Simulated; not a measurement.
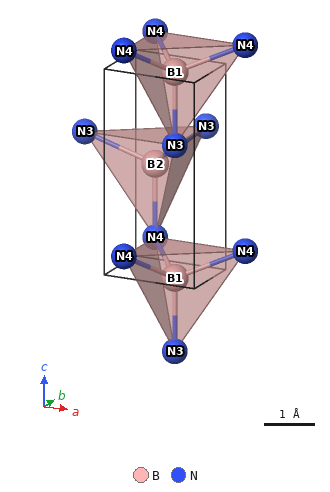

Figure 1. The structure as given in the input (polyhedral view of the cell of the calculation, seen slightly off an axis; polyhedra are completed across the faces of the cell; atoms are numbered from 1 in the order of the input).

**What a change does: single-point calculation on BN**

System: BN (4 atoms in the cell).
Method of run A: DFT PBEsol, scalar-relativistic, plane waves, PAW, no spin polarisation.

The structure derives from a Materials Project entry. Text and figures count atoms from 1; the logs count them from 0 in places.

**The input, run A**
```yaml
crystal:
  lattice:
    - [2.5539396017, 0.0, 0.0]
    - [-1.2769698009, 2.2117765748, 0.0]
    - [0.0, 0.0, 4.226855]
  atoms:
    - { symbol: B, position: [0.6666666667, 0.3333333333, 0.999724] }
    - { symbol: B, position: [0.3333333333, 0.6666666667, 0.499724] }
    - { symbol: "N", position: [0.6666666667, 0.3333333333, 0.6430196889] }
    - { symbol: "N", position: [0.3333333333, 0.6666666667, 0.1430196889] }
basis:
  ecutwfc: 420
kpoints:
  mp_grid: { grid: [12, 12, 6] }
hamiltonian:
  xc: pbesol
scf:
  occupations: { method: gaussian, width: 0.05 }
output:
  forces: true
  stress: true
  eigenvalues: true
```

Launched with:
```bash
dft run input.yaml --threads 1 --pin off --max-ram 2560MiB --backend cpu --events-out ev --progress --plain --runs-dir out
```

Hardware: 1 thread of Intel Xeon @ 2.50GHz (Skylake/Cascade Lake), 189 GiB of memory available, shared host.

**Output, shortened to warnings, some set-up lines, iterations and results (run A)**
```
Basis set: ecut = 420 eV, 465 PW (Γ), exchange–correlation on 36×36×60 points (8 copies of the dense FFT grid, shifted against one another)
Symmetry: 12 space group operations
k-points: 76 of 864 (time reversal used)
Initial density: superposition of atomic densities (neutral atoms: chi_scale 0, normalization atom), corrected by the library's trained network
[...]
SCF iter   1: F=—  HF=-1067.462173 eV  |F-HF|=—  |Δ(HF+E_count)|=         —  Δρ=1.14e-2  dr2=2.42e-2  ethr=1.77e-3  ⟨swp⟩=5.2  Hψ=4821  notcnv=0
SCF iter   2: F=—  HF=-1067.454783 eV  |F-HF|=—  |Δ(HF+E_count)|=   7.39e-3  Δρ=3.29e-3  dr2=1.89e-3  ethr=1.51e-4  ⟨swp⟩=2.9  Hψ=2357  notcnv=0
SCF iter   3: F=—  HF=-1067.454248 eV  |F-HF|=—  |Δ(HF+E_count)|=   5.35e-4  Δρ=9.98e-4  dr2=1.52e-4  ethr=1.18e-5  ⟨swp⟩=2.2  Hψ=1453  notcnv=0
SCF iter   4: F=—  HF=-1067.454230 eV  |F-HF|=—  |Δ(HF+E_count)|=   1.86e-5  Δρ=1.28e-4  dr2=1.29e-6  ethr=9.48e-7  ⟨swp⟩=2.3  Hψ=1542  notcnv=0
SCF iter   5: F=—  HF=-1067.454222 eV  |F-HF|=—  |Δ(HF+E_count)|=   7.43e-6  Δρ=1.04e-5  dr2=8.35e-9  ethr=8.09e-9  ⟨swp⟩=2.7  Hψ=1530  notcnv=0
SCF iter   6: F=-1067.454222 eV  HF=-1067.454222 eV  |F-HF|=7.09e-11  |Δ(HF+E_count)|=   1.02e-8  Δρ=1.19e-6  dr2=1.32e-10  ethr=5.22e-11  ⟨swp⟩=1.7  Hψ=2926  notcnv=0
SCF 1 converged in 6 iterations: F = -1067.454222 eV  dr2 = 1.32e-10
SCF converged after 6 iterations
Free energy (F): -1067.454222 eV
Harris-Foulkes:  -1067.454222 eV  (|F-HF|=7.09e-11)
Internal energy: -1067.454222 eV  (E = F + TS)
E sigma→0 (E₀):  -1067.454222 eV
Fermi energy:    13.394117 eV
--- Per-component energies (eV) ---
  E_band       = 50.041252
  E_kinetic    = 368.853985
  E_local      = -352.537560  (includes V_loc(G=0)·N_el)
  E_nonlocal   = 113.380901
  E_hartree    = 98.175640
  E_xc         = -185.053886
  E_vxc        = -231.005471  (∫ρ·V_xc dr)
  E_paw        = -396.988684  (= ΣΔE_a)
  E_vpaw       = -45.001965  (= ΣTr[D̂ρ^β])
  E_aug_tail   = 0.000197  (compensation charges beyond the density's cutoff)
  E_ewald      = -713.370436
  E_core_change = 0.085620  (= ΣΔE_core)
  E_smearing   = -0.000000  (= −TS)
  E_closure    = 0.000000  (closes the sum)
  Σ components = -1067.454222   (vs F -1067.454222, Δ=0.00e0)
--- Forces (eV/Å), atoms counted from 1 ---
  atom   1  B      0.00000000     0.00000000     2.00499254
  atom   2  B     -0.00000000    -0.00000000     2.00499254
  atom   3  N     -0.00000000    -0.00000000    -2.00499184
  atom   4  N     -0.00000000     0.00000000    -2.00499184
  max |Σ_I F_I| component: 1.41e-6 eV/Å
--- Stress (GPa, compression-positive) ---
       -6.206083      -0.000000      -0.000000
       -0.000000      -6.206083      -0.000000
       -0.000000      -0.000000      -2.307313
  P = ⅓ Tr σ = -4.9065 GPa (-49.065 kbar)
```

For run B the input was changed thus:
```diff
-  ecutwfc: 420
+  ecutwfc: "600 eV"
-  mp_grid: { grid: [12, 12, 6] }
+  mp_grid: { grid: [18, 18, 9] }
+  algorithm: direct_min
```

Predict how the results change.

The free energy of run B is 3.5 meV per atom lower, the joint effect of these numerical settings, which can't be told apart here. The irreducible k-points go from 76 to 185. The plane waves at Γ go from 465 to 785. On the same kind of shared host run B took about 6.3 times as long.

**Output, shortened to warnings, some set-up lines, iterations and results (run B)**
```
Basis set: ecut = 600 eV, 785 PW (Γ), exchange–correlation on 48×48×72 points (8 copies of the dense FFT grid, shifted against one another)
Symmetry: 12 space group operations
k-points: 185 of 2916 (time reversal used)
Initial density: superposition of atomic densities (neutral atoms: chi_scale 0, normalization atom), corrected by the library's trained network
[...]
SCF iter   1: F=—  HF=-1067.475901 eV  |F-HF|=—  |Δ(HF+E_count)|=         —  Δρ=1.14e-2  dr2=2.40e-2  ethr=1.77e-3  ⟨swp⟩=8.2  Hψ=11258  notcnv=0
SCF iter   2: F=—  HF=-1067.471849 eV  |F-HF|=—  |Δ(HF+E_count)|=   4.05e-3  Δρ=7.75e-3  dr2=1.05e-2  ethr=1.50e-4  ⟨swp⟩=4.2  Hψ=7026  notcnv=0  defer=15
SCF iter   3: F=—  HF=-1067.468318 eV  |F-HF|=—  |Δ(HF+E_count)|=   3.53e-3  Δρ=1.48e-4  dr2=3.41e-6  ethr=1.40e-8  ⟨swp⟩=4.0  Hψ=10366  notcnv=0  defer=3
SCF iter   4: F=-1067.468316 eV  HF=-1067.468316 eV  |F-HF|=1.24e-8  |Δ(HF+E_count)|=   1.16e-6  Δρ=1.02e-5  dr2=2.03e-8  ethr=1.40e-8  ⟨swp⟩=2.2  Hψ=3802  notcnv=0  defer=1
SCF 1 converged in 4 iterations: F = -1067.468316 eV  dr2 = 2.03e-8
  Residual-converged pass: ⟨swp⟩=4.0  Hψ=5764  notcnv=0  max |occ|·‖R‖ = 6.7e-6 eV (tolerance 6.7e-6 eV)  dr2=2.49e-8  dr2_onsite=1.23e-9  max |Δocc| = 0.0e0
SCF converged after 4 iterations
Stability not checked: this state was not tested for a lower state beside it, because a direct minimisation reached the state, and no test of it is asked (direct_minimisation; see scf.lower_state_search)
Free energy (F): -1067.468316 eV
Harris-Foulkes:  -1067.468316 eV  (|F-HF|=1.24e-8)
Internal energy: -1067.468316 eV  (E = F + TS)
E sigma→0 (E₀):  -1067.468316 eV
Fermi energy:    13.394139 eV
--- Per-component energies (eV) ---
  E_band       = 50.047165
  E_kinetic    = 368.644340
  E_local      = -352.558194  (includes V_loc(G=0)·N_el)
  E_nonlocal   = 113.601331
  E_hartree    = 98.179566
  E_xc         = -184.998053
  E_vxc        = -230.931678  (∫ρ·V_xc dr)
  E_paw        = -397.052515  (= ΣΔE_a)
  E_vpaw       = -45.068840  (= ΣTr[D̂ρ^β])
  E_aug_tail   = 0.000024  (compensation charges beyond the density's cutoff)
  E_ewald      = -713.370436
  E_core_change = 0.085620  (= ΣΔE_core)
  E_smearing   = -0.000000  (= −TS)
  E_closure    = -0.000000  (closes the sum)
  Σ components = -1067.468316   (vs F -1067.468316, Δ=0.00e0)
--- Forces (eV/Å), atoms counted from 1 ---
  atom   1  B      0.00000000     0.00000000     2.00628243
  atom   2  B     -0.00000000    -0.00000000     2.00628243
  atom   3  N     -0.00000000    -0.00000000    -2.00628852
  atom   4  N      0.00000000     0.00000000    -2.00628852
  max |Σ_I F_I| component: 1.22e-5 eV/Å
--- Stress (GPa, compression-positive) ---
       -6.198816      -0.000000      -0.000000
       -0.000000      -6.198816       0.000000
        0.000000       0.000000      -2.284309
  P = ⅓ Tr σ = -4.8940 GPa (-48.940 kbar)
```

**The two runs side by side**

| quantity | run A | run B |
| --- | --- | --- |
| outcome | converged | converged |
| free energy per atom (eV) | −266.8636 | −266.8671 |
| gap on the mesh (eV) | 3.81 | 3.81 |
| pressure (GPa) | −4.91 | −4.89 |
| largest force (eV/Å) | 2.005 | 2.006 |
| SCF iterations | 6 | – |
| irreducible k-points | 76 | 185 |
| plane waves at Γ | 465 | 785 |
| wall time (shared host) | 4.2 s | 27 s |
